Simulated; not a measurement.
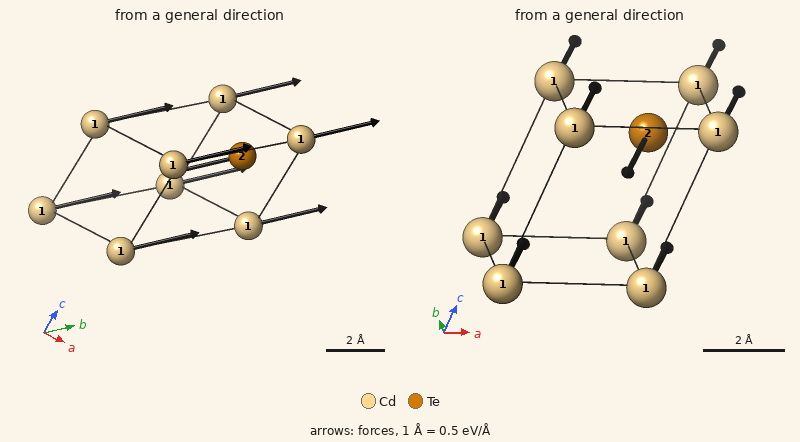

A spheres-only rendering, viewed from two general directions. The frame is the simulation cell; atoms at its boundary are shown with their periodic copies. The arrows are the computed forces on the atoms.

System: CdTe. The numbers come from DFT PBE, scalar-relativistic, plane waves, PAW, using a basis cut at 420 eV, the zone sampled with 8×8×8 points, Gaussian smearing of 0.05 eV, no spin polarisation.

> Do the forces show a relaxed structure?

No. The atoms still feel forces of up to about 1.2 eV/Å, far above a usual threshold of 0.01 to 0.03 eV/Å.

> Which atom is pushed hardest?

Cd1 and Te2, about 1.2 eV/Å.

Origin of the cell: a structure as deposited in the Crystallography Open Database. The cell was then strained or its atoms displaced on purpose. It went into a calculation with the program.

The PBE single point behind this (2 atoms in its input) needed 14 s of wall time on one thread of Arm Neoverse V2, with a peak memory of 0.48 GiB. The host was shared with other jobs. The program was a development build.
